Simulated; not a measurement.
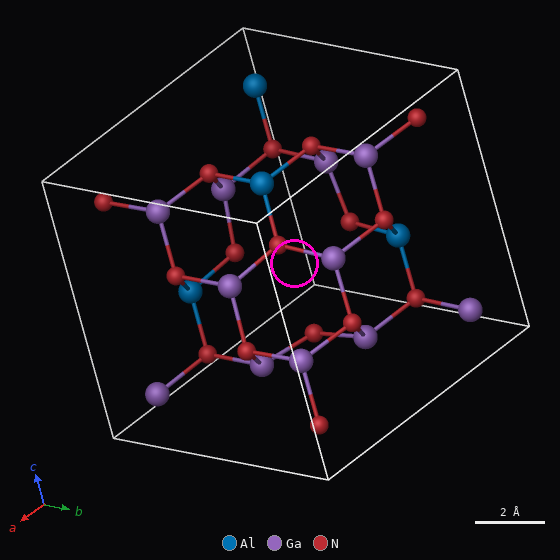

Shown here is a ball-and-stick view of the crystal, taken from a general direction. The edges of the supercell are marked. The host is AlGa3N4, in a cell of 32 sites, and the cell carries a charge of -1. A ring marks the defect's site.

Question: What imperfection does the supercell contain?

Answer: A gallium vacancy. Around the empty site lie four N at about 2.1 Å.

The calculation used DFT PBEsol, scalar-relativistic, plane waves, PAW, with an energy cutoff of 420 eV, a 2×2×2 mesh of k-points, Gaussian smearing of 0.01 eV, collinear spins.

Question: Does a spin moment come with the defect?

Answer: Yes, a net moment of 2.0 μB per cell in this solution, though bands are partly filled on the k-mesh, so it needn't be a moment of the defect.

The atoms were relaxed in the host's cell with the program, DFT PBEsol, scalar-relativistic, plane waves, PAW.

Cost: the PBEsol relaxation behind this (31 atoms in its input) took 51 s on 4 threads of Intel Xeon Platinum 8259CL (Skylake/Cascade Lake), with a peak memory of 1.4 GiB. The machine was shared, and the program was a development build.
